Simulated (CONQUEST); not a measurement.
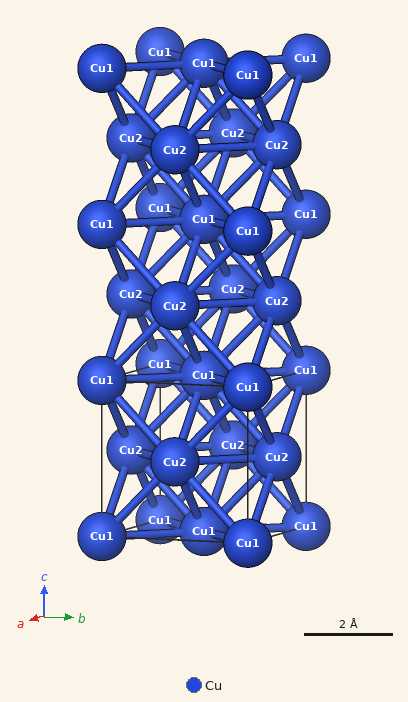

Fig. 1: The structure (ball-and-stick view of the cell 2 times as large as that of the calculation, set on its symmetry axes, repeated 1 × 1 × 3, seen slightly off an axis; atoms are numbered from 1 in the order of the input). An atom can appear more than once, as a periodic image. Near neighbours in the periodic cell (some may lie outside the picture): Cu has 12 Cu at 2.54 Å.

**Cu: single-point calculation at one volume of an equation of state**

- system: Cu (Fm-3m, 2 atoms in the cell)
- method: Kohn-Sham DFT of a periodic cell, PBEsol, PseudoDojo NC PBEsol, no spin polarisation (CONQUEST 1.3)

The structure derives from an entry of the Crystallography Open Database. It belongs to a series of runs on one base structure; here: volume scaled by 0.98.

### What the program printed
```
Simulation cell dimensions:     4.7981 a0 x     4.7981 a0 x     6.7855 a0

      Atomic coordinates (a0)
         Atom         X         Y         Z  Species
            1    0.0000    0.0000    0.0000        1
            2    2.3990    2.3990    3.3928        1

         Monkhorst-Pack mesh:  10 x  10 x   7 gamma-centred
        This calculation includes non-local pseudopotentials,
         with a maximum core radius of      7.03180871

    Job title: Cu
    Job to be run: static calculation

    Ground state search:
      Support functions represented with PAO basis
      1:1 PAO to SF mapping
      Non-spin-polarised electrons
      Solving for the K matrix using diagonalisation
      Using Fermi-Dirac smearing

    Integration grid size:     32 x   32 x   40

    Integration grid spacing:  0.150 a0 x 0.150 a0 x 0.170 a0

    Number of species:  1
    --------------------------------------------------------
    |   #  mass (au)  Charge (e)  SF Rad (a0)  NSF  Label  |
    --------------------------------------------------------
    |   1     63.550      19.000        7.294   19  Cu     |
    --------------------------------------------------------
          SCF tolerance:                 0.00000100
          SCF iterations:               100

    LibXC version:  6. 2. 2
    Using the GGA functional Perdew, Burke & Ernzerhof SOL
    Using the GGA functional Perdew, Burke & Ernzerhof SOL

           radial cut-off to be used is taken to be max PAO cut-off radius for this species:    7.031809

           greatest ang. mom. for making density from PAOs:  2
    Minimum blocs/proc is      640. Maximum blocs/proc is      640
    set_atom_dens: In set_atomic_density, electrons :      38.000000000000
 matrix_size & matrix_size_padH =           38          38

    Screened ion int: energy:    -327.590017495714 Ha

    new_SC_potl: Starting.  Tolerance:  0.10000E-05

    PulayMixSC: Starting Pulay mixing, A_up =  0.500 A_dn =  0.500
    PulayMixSC: Spin non-polarised calculation.
          Harris-Foulkes Energy            :      -378.976474979830016 Ha
          GroundState Energy (E-(1/2)TS)   :      -378.976657873250417 Ha
          Free Energy (E-TS)               :      -378.976840766670875 Ha
          DFT Total Energy                 :      -378.727869269610096 Ha
          Total number of electrons        :        37.999999999999645
    PulayMixSC: Pulay iteration     1 residual:              0.77536E-02
          Harris-Foulkes Energy            :      -378.910200371627354 Ha
          GroundState Energy (E-(1/2)TS)   :      -378.910308466329809 Ha
          Free Energy (E-TS)               :      -378.910416561032207 Ha
          DFT Total Energy                 :      -378.866236975576726 Ha
          Total number of electrons        :        38.000007584656721
    PulayMixSC: Pulay iteration     2 residual:              0.33513E-02
          Harris-Foulkes Energy            :      -378.893336642922520 Ha
          GroundState Energy (E-(1/2)TS)   :      -378.893491960349763 Ha
          Free Energy (E-TS)               :      -378.893647277777063 Ha
          DFT Total Energy                 :      -378.893061925245775 Ha
          Total number of electrons        :        38.000011004043920
    PulayMixSC: Pulay iteration     3 residual:              0.38083E-03
          Harris-Foulkes Energy            :      -378.893226787397396 Ha
          GroundState Energy (E-(1/2)TS)   :      -378.893383084584400 Ha
          Free Energy (E-TS)               :      -378.893539381771461 Ha
          DFT Total Energy                 :      -378.893145741330500 Ha
          Total number of electrons        :        38.000016351941603
    PulayMixSC: Pulay iteration     4 residual:              0.13848E-03
          Harris-Foulkes Energy            :      -378.893197825684013 Ha
          GroundState Energy (E-(1/2)TS)   :      -378.893353747450988 Ha
          Free Energy (E-TS)               :      -378.893509669217906 Ha
          DFT Total Energy                 :      -378.893197763857756 Ha
          Total number of electrons        :        38.000016487178776
    PulayMixSC: Pulay iteration     5 residual:              0.54023E-05
          Harris-Foulkes Energy            :      -378.893197669227447 Ha
          GroundState Energy (E-(1/2)TS)   :      -378.893353605759842 Ha
          Free Energy (E-TS)               :      -378.893509542292179 Ha
          DFT Total Energy                 :      -378.893197623617880 Ha
          Total number of electrons        :        38.000016245341783
    PulayMixSC: Pulay iteration     6 residual:              0.32332E-05
          Harris-Foulkes Energy            :      -378.893198122295360 Ha
          GroundState Energy (E-(1/2)TS)   :      -378.893354050868709 Ha
          Free Energy (E-TS)               :      -378.893509979442001 Ha
          DFT Total Energy                 :      -378.893198122114654 Ha
          Total number of electrons        :        38.000015856340454
    PulayMixSC: Pulay iteration     7 residual:              0.22201E-06
    PulayMixSC: Reached SCF tolerance of  0.22201E-06 after      7 iterations
      | Number of electrons      =        38.000016
      |* band energy as 2Tr[K.H] =       -56.925850813235073 Ha
      |  screened ion-ion energy =      -327.590017495714449 Ha
      |  Ha correction           =         3.879512265757789 Ha
      |  XC correction           =         1.743163431891556 Ha
      | GS Energy as E-(1/2)TS   =      -378.893354050868709 Ha
      | Free Energy as E-TS      =      -378.893509979442001 Ha
      |* Harris-Foulkes energy   =      -378.893198122295360 Ha
      |* DFT total energy        =      -378.893198122114654 Ha
      |  estimated accuracy      =        -0.000000000180705 Ha

    force: Forces on atoms (Ha/a0)
    force:  Atom   X              Y              Z
    force:     1  -0.0000000000  -0.0000000000  -0.0000000000
    force:     2   0.0000000000   0.0000000000   0.0000000000

    force: Maximum force :        0.00000000(Ha/a0) on atom         1 in z direction
    force: Force Residual:        0.00000000 Ha/a0
    force: Total stress:          3.91594350     0.00000000     0.00000000 GPa
                             0.00000000     3.91594350    -0.00000000
                             0.00000000    -0.00000000     6.49003140
    force: Average pressure:     -4.77397280 GPa

    force: Finished force
    get_E_and_F: Change in energy during last step of electronic optimisation: -0.45307E-06

    BIBLIOGRAPHY: Please consider citing the following references in the conquest.bib file

    CONQUEST:         Bowler2002pt, Miyazaki2004, Nakata2020
    Basis:            Bowler2019
    DM:               Bowler:2006xr
    Pseudopotentials: Hamann2013, Bowler2019
    XC references from LibXC:
```

### File coords.dat
```
    4.7980804925     0.0000000000     0.0000000000
    0.0000000000     4.7980804925     0.0000000000
    0.0000000000     0.0000000000     6.7855105058
2
  0.0000000000   0.0000000000   0.0000000000 1 T T T
  0.5000000000   0.5000000000   0.5000000000 1 T T T
```

This output came from the following input.

### Input file
```
IO.Title Cu
IO.Coordinates coords.dat
IO.FractionalAtomicCoords T
IO.Iprint 2
IO.Iprint_init 1
General.NumberOfSpecies 1
General.PseudopotentialType hamann
AtomMove.TypeOfRun static
AtomMove.FullStress T
Grid.PointsAlongX 32
Grid.PointsAlongY 32
Grid.PointsAlongZ 40
DM.SolutionMethod diagon
Diag.MPMesh T
Diag.GammaCentred T
Diag.MPMeshX 10
Diag.MPMeshY 10
Diag.MPMeshZ 7
Diag.kT 0.00183747
minE.SCTolerance 1e-6
SC.MaxIters 100
IO.AtomChargeOutput T
%block ChemicalSpeciesLabel
1 63.550 Cu
%endblock
```

Run as:
```bash
OMP_NUM_THREADS=1 Conquest
```

### Key numbers

```csv
quantity,value
outcome,converged
space group (tolerance 0.01 Å),Fm-3m (225)
electrons treated,38
free energy,−10310.2176 eV
gap on the k-point mesh,none (metallic)
pressure,−4.77 GPa
largest force (length of the vector),under 0.001 eV/Å
hardware,"1 thread of Intel Xeon (Sapphire Rapids), 32 GiB of memory available, shared host"
wall time,1.7 min
peak memory,0.65 GiB
```
